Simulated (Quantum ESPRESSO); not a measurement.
**GaCo: 6 runs along one coordinate**

System: GaCo (2 atoms in the cell).
Method: Kohn-Sham DFT of a periodic cell, PBE, SSSP 1.3 efficiency PBE, spin-polarised (Quantum ESPRESSO 7.5).

The 6 runs differ only in the geometry, by an even scaling of the cell at fixed fractional positions. The structure derives from an entry of the Crystallography Open Database.

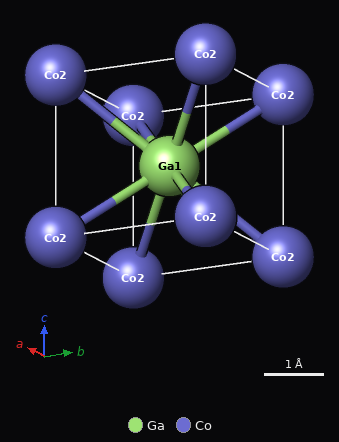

Figure 1. The structure of run 4 (ball-and-stick view of the cell of the calculation, seen at an oblique angle; atoms are numbered from 1 in the order of the input).

**Input of run 4**
```
&CONTROL
  calculation = 'scf'
  prefix = 'pwscf'
  outdir = './tmp'
  pseudo_dir = './pseudo'
  tprnfor = .true.
  tstress = .true.
  disk_io = 'low'
/
&SYSTEM
  ibrav = 0
  nat = 2
  ntyp = 2
  ecutwfc = 70
  ecutrho = 560
  nbnd = 25
  occupations = 'smearing'
  smearing = 'fd'
  degauss = 0.00367493
  nspin = 2
  starting_magnetization(1) = 0
  starting_magnetization(2) = 0.1176
/
&ELECTRONS
  conv_thr = 4d-10
  electron_maxstep = 120
  mixing_beta = 0.3
/
ATOMIC_SPECIES
Ga    69.7230 Ga.pbe-dn-kjpaw_psl.1.0.0.UPF
Co    58.9332 Co_pbe_v1.2.uspp.F.UPF
CELL_PARAMETERS angstrom
   2.8780000000    0.0000000000    0.0000000000
   0.0000000000    2.8780000000    0.0000000000
   0.0000000000    0.0000000000    2.8780000000
ATOMIC_POSITIONS crystal
Ga     0.5000000000    0.5000000000    0.5000000000
Co     0.0000000000    0.0000000000    0.0000000000
K_POINTS automatic
9 9 9 0 0 0
```

**File pp_density.in of run 4**
```
&INPUTPP
  prefix = 'pwscf'
  outdir = './tmp'
  filplot = 'density.dat'
  plot_num = 0
/
&PLOT
  nfile = 1
  filepp(1) = 'density.dat'
  iflag = 3
  output_format = 6
  fileout = 'density.cube'
/
```

**File pp_potential.in of run 4**
```
&INPUTPP
  prefix = 'pwscf'
  outdir = './tmp'
  filplot = 'potential.dat'
  plot_num = 11
/
&PLOT
  nfile = 1
  filepp(1) = 'potential.dat'
  iflag = 3
  output_format = 6
  fileout = 'potential.cube'
/
```

**File pp_spin.in of run 4**
```
&INPUTPP
  prefix = 'pwscf'
  outdir = './tmp'
  filplot = 'spin.dat'
  plot_num = 6
/
&PLOT
  nfile = 1
  filepp(1) = 'spin.dat'
  iflag = 3
  output_format = 6
  fileout = 'spin.cube'
/
```

Command:
```bash
OMP_NUM_THREADS=2 pw.x -in pw.in > pw.out
OMP_NUM_THREADS=2 pp.x -in pp_density.in > pp_density.out
OMP_NUM_THREADS=2 pp.x -in pp_potential.in > pp_potential.out
OMP_NUM_THREADS=2 pp.x -in pp_spin.in > pp_spin.out
```

Run 5 has the same physical settings and fractional positions; its lattice vectors (Å) are:
```
   2.897060    0.000000    0.000000
   0.000000    2.897060    0.000000
   0.000000    0.000000    2.897060
```

**Results, with one run withheld**

| run | volume per atom (Å³) | free energy per atom, from the lowest run given (meV) | pressure (GPa) |
| --- | --- | --- | --- |
| 1 | 11.204 | 31.40 | 13.15 |
| 2 | 11.442 | 14.39 | 8.38 |
| 3 | 11.681 | 4.17 | 4.11 |
| 4 | 11.919 | 0.00 | 0.30 |
| 5 | 12.157 | ? | ? |
| 6 | 12.396 | 7.33 | −6.14 |

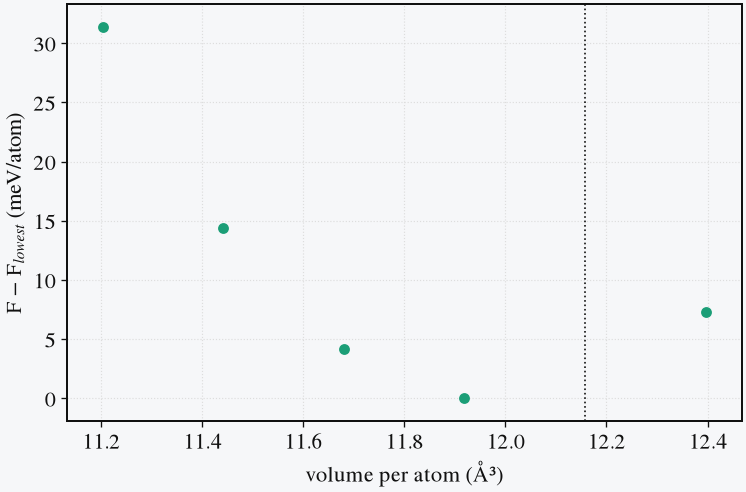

Figure 2. Free energy per atom of the runs given; the dotted line marks run 5.

Fit the runs given and predict run 5.

A cubic polynomial in V^(−2/3) (the Birch–Murnaghan form), fitted to the 5 runs given, misses them by at most 0.01 meV per atom. With x = V^(−2/3) − 0.19385 Å⁻², it reads F = 3.1675 + 2345.7 x + 4.1528e+05 x² + 8.0641e+05 x³ (meV per atom). At run 5 it gives 1.25 meV per atom, and the run itself gives 1.21. The slope of the fit gives a pressure −dF/dV of −2.51 GPa there, and the run prints −3.11 GPa. The two needn't agree exactly: the fit is approximate, and the printed stress is taken on a finite basis. The fit has its minimum at 11.980 Å³ per atom, where V d²F/dV² gives 177 GPa: the bulk modulus at this level, since symmetry fixes the shape and the positions.

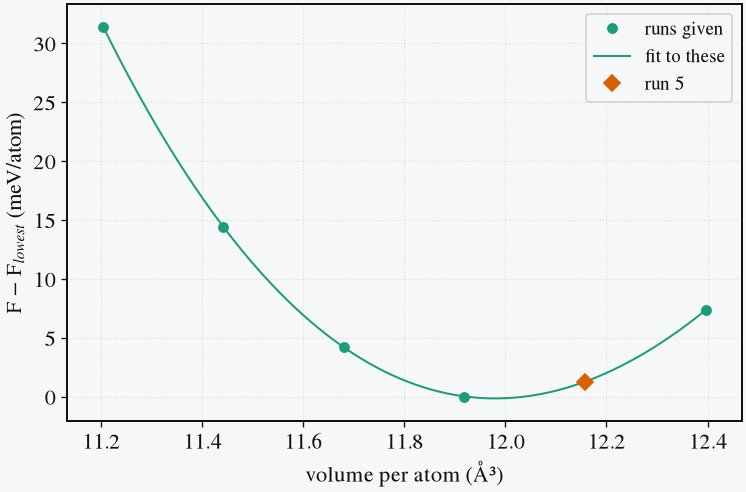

Figure 3. The fit and the withheld run.

**Some lines of the output (run 5)**
```
[...]
     total energy              =    -576.45044687 Ry
     total energy              =    -576.45024877 Ry
     total energy              =    -576.45050129 Ry
     total energy              =    -576.45051580 Ry
     total energy              =    -576.45051422 Ry
     total energy              =    -576.45051607 Ry
     total energy              =    -576.45051601 Ry
     total energy              =    -576.45051618 Ry
     total energy              =    -576.45051619 Ry
     the Fermi energy is    16.4294 ev
!    total energy              =    -576.45051620 Ry
     The total energy is F=E-TS. E is the sum of the following terms:
     Computing stress (Cartesian axis) and pressure
          total   stress  (Ry/bohr**3)                   (kbar)     P=      -31.06
```

Cost: 6 timed runs behind this (PBE single point; inputs of 2 atoms) needed 3 to 5.3 min of wall time each (median 3.3 min), on 2 threads of Arm Neoverse V1. The hosts were shared with other jobs, which can slow a run.
